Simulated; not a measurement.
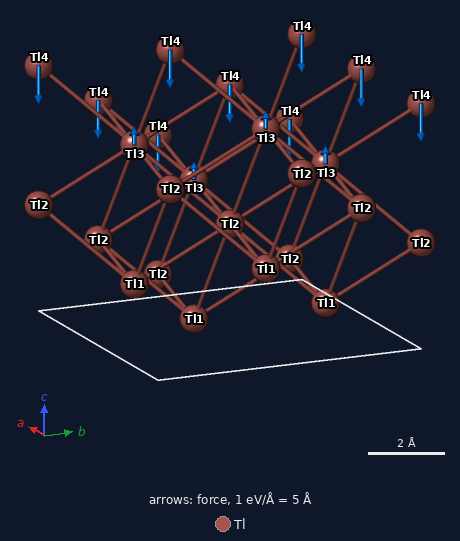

Starting geometry of a slab of composition Tl (cut from the Im-3m phase) with the computed forces as blue arrows. The picture is a ball-and-stick view of the 2 × 2 repeat of the cell, outlined in the plane, without the vacuum, seen from a free direction.

Case: clean slab, lower half held. The slab is the (1 0 0) face of Tl. 2 atoms are held fixed.

Computed with DFT PBEsol, scalar-relativistic, plane waves, PAW. Settings: plane-wave cutoff 420 eV; k-point mesh 8 × 8 × 1; occupations gaussian; smearing width 0.1 eV; no spin polarisation; dipole correction; atoms relaxed in a fixed cell; force threshold 0.03 eV/Å; at most 70 steps.

What follows when this structure is relaxed?

Answer. It isn't relaxed: the largest force vector, on Tl4, is 0.22 eV/Å. The atoms end up moving mostly along the starting forces (cosine between the two patterns 0.87). Tl4 moves most: 0.15 Å along the normal (−c). The cell stays as it was. Among the contacts that change: Tl3–Tl4 3.335 → 3.259 Å. Bond angles that change, for instance: Tl3–Tl4–Tl3 109.5° → 113.4°. Over 2 geometry steps the energy falls by 15.3 meV per cell of the calculation. The largest force component left free by the constraints goes from 0.22 to 0.0084 eV/Å.

Timing: a run of the PBEsol relaxation behind this (4 atoms in its input) took 68 s (wall time) on one thread (processor not recorded). The program was a development build.
